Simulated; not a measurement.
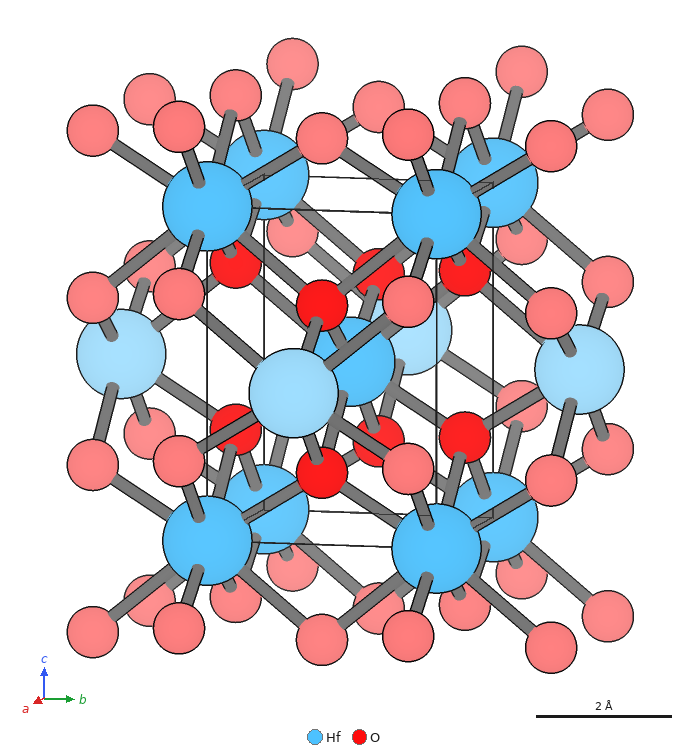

View slightly off an axis, drawn as a ball-and-stick model. Lines trace the edges of the conventional unit cell. Bonded atoms from the next cells complete the picture, in fainter colours. Cell: a = 3.513 Å, b = 3.513 Å, c = 5.023 Å, α = 90.00°, β = 90.00°, γ = 90.00°.

Describe the arrangement of the atoms.

This is HfO2. It is primitive tetragonal, space group P4_2/nmc (No. 137). It has 6 atoms to the cell (2 Hf, 4 O). The coordination shell of Hf holds eight O in a distorted cubic arrangement at about 2.1 to 2.3 Å. Around each O lie four Hf in a distorted tetrahedral arrangement at about 2.1 to 2.3 Å. Some metal-metal contacts may not be counted. The bonds build a three-dimensional framework.

The initial geometry was a structure listed in the Materials Project. It was relaxed with DFT PBE, scalar-relativistic, plane waves, PAW under a constraint or pressure on the cell, so some stress remains.

At this level of theory the cell isn't at rest (compressed, at 22 GPa), so its distances can differ from those at equilibrium, the more so the softer the solid.

Time and hardware: the PBE cell relaxation behind this (6 atoms in its input) took 97 s on one thread of AMD EPYC 7R43 (Zen 3), with a peak memory of 0.46 GiB. Launch command: `dft run input.yaml --threads 1 --pin off --max-ram 3072MiB --backend cpu --events-out ev --progress --plain --runs-dir out`. The host was shared, and the program was a development build.
